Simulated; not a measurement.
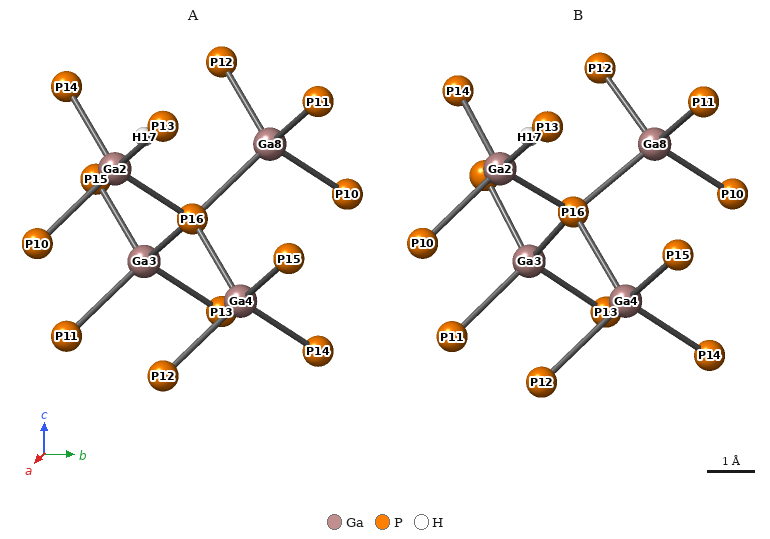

Two geometries of a defect cell of composition Ga8P8H (coarse preliminary run), drawn at one scale. One is the start of a relaxation, the other its converged end. Style: ball-and-stick. Shown: the atoms within 4.2 Å of the atom that moves most (axes of the conventional cell (4 times the calculation's cell) (origin shifted)), slightly off an axis. Lengths and directions refer to the drawn axes.

Method: DFT PBE, scalar-relativistic, plane waves, PAW. Set-up: plane-wave cutoff 420 eV; k-point mesh 1 × 1 × 1; occupations gaussian; smearing width 0.01 eV; collinear spin; atoms relaxed in a fixed cell; force threshold 0.025 eV/Å; at most 45 steps.

> Which one is relaxed?

Structure B is the relaxed one. Case: H interstitial, charge +0, atoms relaxed at the host's cell. The largest moves, 0.20 Å, are those of P12, P14, P15 and P16. P16 goes along [−1 −1 1]. Ga and H stay in place. The cell doesn't change. Some distances before and after: Ga4–P12 2.384 → 2.584 Å, Ga2–P14 2.384 → 2.322 Å. Among the angles between lasting bonds that change: P15–Ga3–P16 109.5° → 100.4°, Ga2–P16–Ga4 109.5° → 104.9°, Ga2–P16–Ga3 109.5° → 113.6°. After 4 geometry steps the energy has fallen by 0.419 eV per cell of the calculation. The largest force component goes from 0.64 to 0.0064 eV/Å.

Limits of the set-up: the k-point mesh may be coarse for a cell with partly filled bands; the periodic images lie only 7.8 Å apart, so the values are limited by the cell's size.

The PBE relaxation behind this (17 atoms in its input) took 9 s (wall time) on 4 threads of Intel Xeon Platinum 8259CL (Skylake/Cascade Lake), with a peak memory of 0.64 GiB. Command: `dft run input.yaml --threads 4 --pin off --max-ram 8192MiB --backend cpu --events-out ev --progress --plain --runs-dir out`. The machine was shared with other jobs. The program was a development build.
